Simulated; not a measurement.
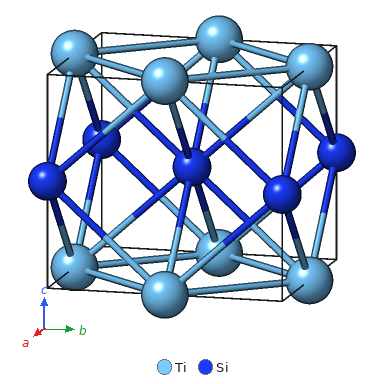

System: TiSi, space group Cmmm (No. 65). The picture shows the conventional cell.

Starting cell:
```
CELL_PARAMETERS angstrom
1.81618 -2.11762 0.00000
1.81618 2.11762 0.00000
0.00000 0.00000 3.80393
ATOMIC_POSITIONS crystal
Ti 0.50000 0.50000 0.00000
Si 0.00000 0.00000 0.50000
```

Method: plane-wave DFT, no spin polarisation; energies at scaled volumes of the given cell, shape and fractions fixed, counted from the fit's minimum, third-order Birch-Murnaghan fit. Level: PBE.

- k mesh: 10×10×7
- occupations: Fermi–Dirac
- smearing width: 0.05 eV
- potentials: NC
- wave cutoff: 1155 eV
- density cutoff: 4620 eV

Describe the result: the energy and pressure against volume. The volume takes the values 13.75, 14.04, 14.34, 14.63, 14.92, 15.22, 15.51 Å³/atom.

A third-order Birch–Murnaghan fit gives V0 = 14.63 Å³/atom, B0 = 137 GPa and B′ = 4.0. The energy is 25.18 meV/atom at volume 13.75 Å³/atom and 20.28 meV/atom at 15.51 Å³/atom; the lowest computed point is at volume 14.63 Å³/atom (−0.01 meV/atom), and no other minimum shows. The pressure falls from 9.61 GPa at volume 13.75 Å³/atom to −7.07 GPa at 15.51 Å³/atom, and changes sign near 14.63 Å³/atom.

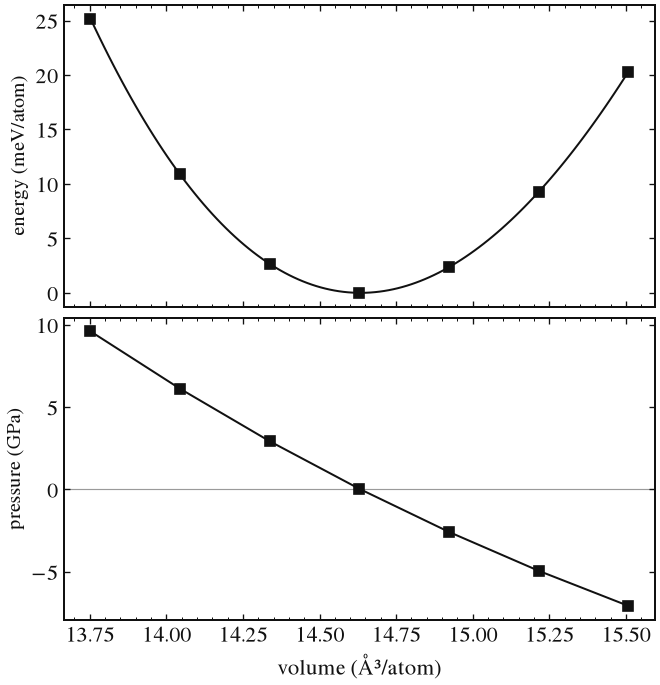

Caveats: the atomic fractions, and in a volume scan the shape, are frozen while scaling, which makes layered, chain and framework solids too stiff.

Run time: the PBE equation of state behind this (2 atoms in its input) needed 44 s of wall time on 2 threads of Arm Neoverse V1. The host was shared, so the time is rough. The program was a development build.
